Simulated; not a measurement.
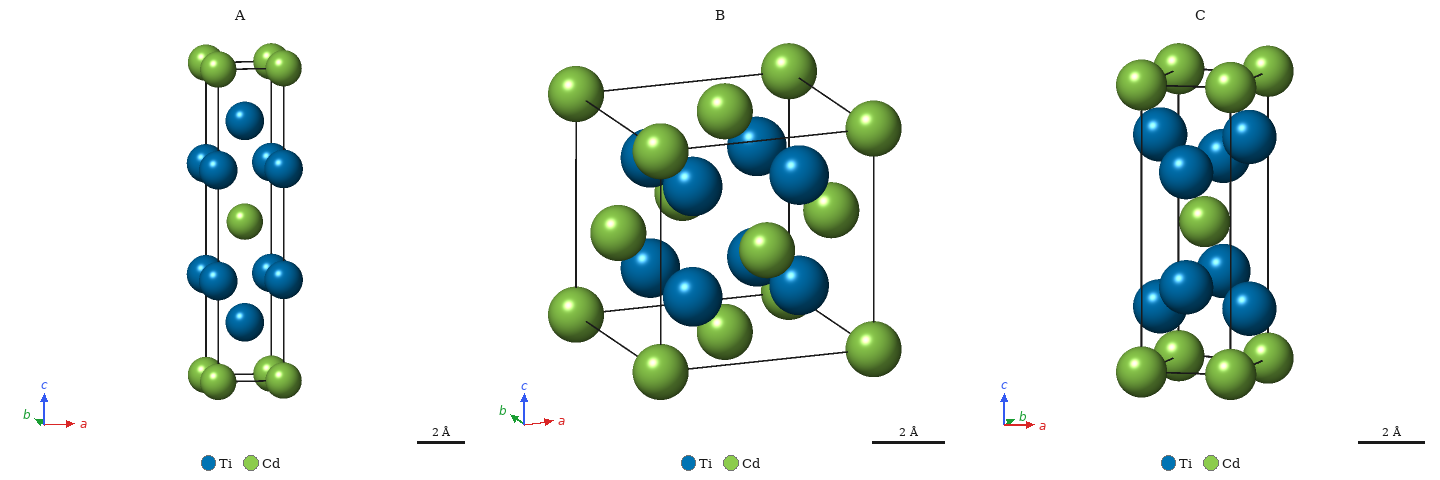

Three structures of Ti2Cd, each relaxed to rest (conventional cells in solid outline, small ones repeated, each panel with its own scale). Method: DFT PBE, scalar-relativistic, plane waves, PAW, without spin polarisation.

> Name the structure in each panel.

A: 6 atoms a cell on a body-centred tetragonal lattice, I4/mmm; B: antifluorite, Fm-3m; C: 6 atoms a cell on a body-centred orthorhombic lattice, Immm.

> Rank them by energy, lowest first.

A, then C (+336 meV/atom) and B (+767 meV/atom), energies at zero smearing.

> Collect the results in a table.

| panel | structure | E − E(lowest) (meV/atom) | volume (Å³/atom) | gap (eV) |
| --- | --- | --- | --- | --- |
| A | I4/mmm | 0 | 18.5 | metal |
| C | Immm | 336 | 19.4 | metal |
| B | Fm-3m | 767 | 21.7 | metal |

Some of these may be structure types tried for this composition rather than known phases, and the most stable form need not be among them. Gaps are taken on the k-mesh, the band path or extra points of each run.

Wall-clock times with 3 atoms in the input: PBE single point, 15 s; PBE cell relaxation (2 runs), 36 s to 7.6 min each. They ran on one thread of various AMD EPYC, Arm Neoverse and Intel Xeon processors. Each time covers all that its run computed. The hosts were shared, and the program was a development build.
